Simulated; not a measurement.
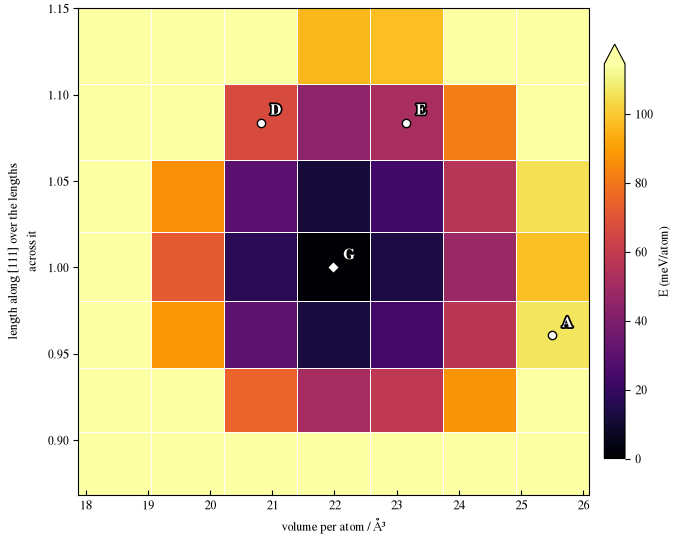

GaAs (F-43m, No. 216; 2 atoms in the cell). The energy is mapped over volume and the cell's shape. The first coordinate is: volume per atom; the second: length along [111] over the lengths across it, relative to the cubic cell. Nothing is relaxed (fractional coordinates fixed). The grid has 7 × 7 points. Points are written as (first, second). Energies are in meV/atom, from the lowest grid point. The band gap closes in part of the range. Level of theory: DFT LDA, scalar-relativistic, plane waves, PAW. Settings: cutoff 420 eV, k-mesh 12×12×12, gaussian smearing 0.05 eV, no spin polarisation.

The picture shows one coloured cell a grid point, one colour for all values above the top of the scale, lettered points.

Question: Is D the lowest point of the computed grid?

Answer: No. D lies 67 meV/atom above the lowest grid point, which is at (21.98 Å³, 1.000).

Question: Which space group has the cell at each letter?

Answer: A: R3m; D: R3m; E: R3m; G: F-43m.

Question: What kind of point is each of D, E, G: minimum, saddle, maximum or slope?

Answer: D: on a slope; E: on a slope; G: minimum. (In these two coordinates alone; a stationary point may lie a little off the grid point.)

PAW datasets: the set soft_1.

Run time: the run behind this (2 atoms in its input) needed 23 min of wall time on one thread of Arm Neoverse N1. Command: `dft run input.yaml --threads 1 --pin off --max-ram 2048MiB --backend cpu --events-out ev --progress --plain --runs-dir out`. The host was shared with other jobs. The program was a development build.
